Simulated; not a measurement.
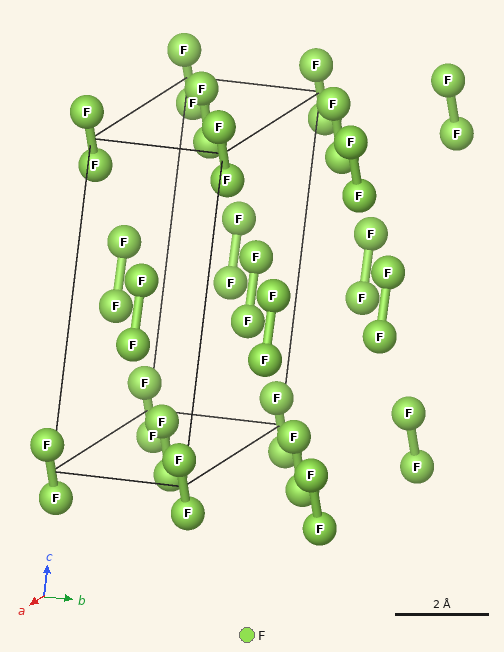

The starting point is crystalline F (set up in C2/m). Style: ball-and-stick. Shown: the conventional cell (2 times the calculation's cell), repeated 1 × 2 × 1 with one cell outlined, slightly off an axis. Lengths and directions refer to the drawn axes.

Level of theory: DFT r2SCAN, scalar-relativistic, plane waves, PAW. Set-up: plane-wave cutoff 500 eV; occupations gaussian; smearing width 0.02 eV; no spin polarisation. The k-mesh is chosen for each cell (8×8×4, 12×12×4).

Now this is done to it. The crystal is put under a hydrostatic pressure of 50 GPa. Cell and atoms are relaxed at that pressure.

What does the calculation give for the changed structure?

Answer. Energy change: +482 meV per atom. (The two runs use different k-meshes.) Pressure: 0.0 GPa before, 50.0 GPa after. The gap on the k-mesh goes from 3.69 to 2.54 eV. The drawn cell changes as follows: a 5.370 → 4.182 Å (−22.1 %), b 3.103 → 2.360 Å (−24.0 %), c 7.255 → 6.137 Å (−15.4 %), β 107.5° → 105.8°; the volume changes by −49.5 %. The largest moves relative to the cell, 0.11 Å, are those of F atoms. Some distances before and after: F–F 1.399 → 1.380 to 1.384 Å. The space group stays C2/m (No. 12).

Drawn alike, the variant:

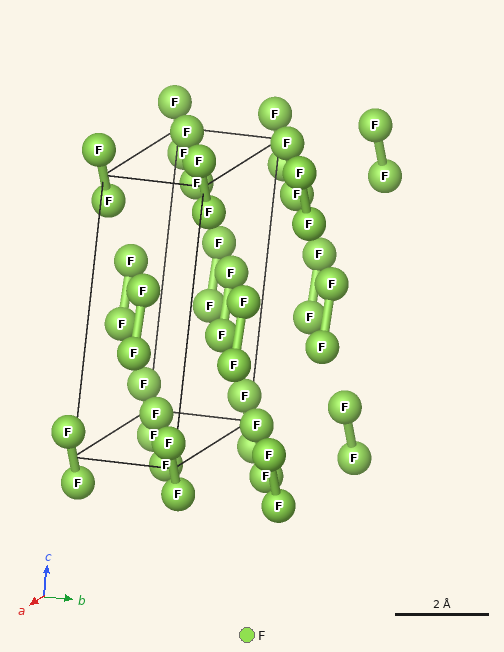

Limits of the set-up: without a dispersion correction the spacing of layers or molecules that only dispersion holds together is unreliable.

Of two of the runs behind this (inputs of 4 atoms), the shorter took 1.7 min of wall time and the longer 3.5 min, on one thread of Arm Neoverse V1 or Intel Xeon at 2.5 GHz (Skylake/Cascade Lake). Among them: r2SCAN cell relaxation, 3.5 min. Launch command: `dft run input.yaml --threads 1 --pin off --max-ram 2560MiB --backend cpu --events-out ev --progress --plain --runs-dir out`. The hosts were shared with other jobs. The program was a development build.
